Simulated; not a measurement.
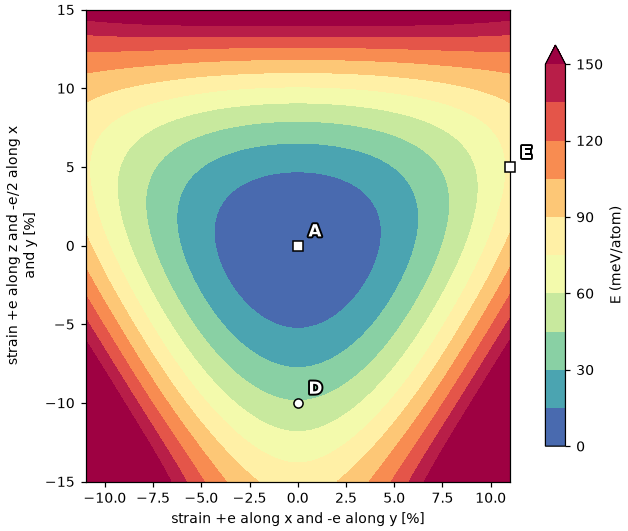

Ni (Fm-3m, No. 225; 1 atom in the cell). 
- The energy is mapped over two homogeneous strains (x, y and z along the cube axes).
- First axis: strain +e along x and -e along y. Second axis: strain +e along z and -e/2 along x and y.
- Nothing is relaxed (symmetry fixes all fractional coordinates).
- The scan uses a 7 × 7 grid; 28 points were computed and 21 follow by symmetry.
- Points are written as (first, second).
- All energies are given in meV/atom relative to the lowest grid point.
- These are results of DFT PBE, scalar-relativistic, plane waves, PAW, not measurements. Settings: cutoff 520 eV, k-mesh 22×22×22, gaussian smearing 0.15 eV, spin-polarised.

Drawn: filled contours, one colour for all values above the top of the scale, lettered points. Between grid points the surface is interpolated.

Q: Is D the lowest point of the computed grid?

A: No. D lies 46 meV/atom above the lowest grid point, which is at (0.0 %, 0 %).

Q: What kind of point is each of A, D: minimum, saddle, maximum or slope?

A: A: minimum; D: on a slope. (In these two coordinates alone; a stationary point may lie a little off the grid point.)

Time and hardware: the run behind this took 14 min of wall time on one thread of Intel Xeon 6975P-C (Granite Rapids). Command: `dft run input.yaml --threads 1 --pin off --max-ram 2048MiB --backend cpu --events-out ev --progress --plain --runs-dir out`. The host was shared with other jobs. The program was a development build.
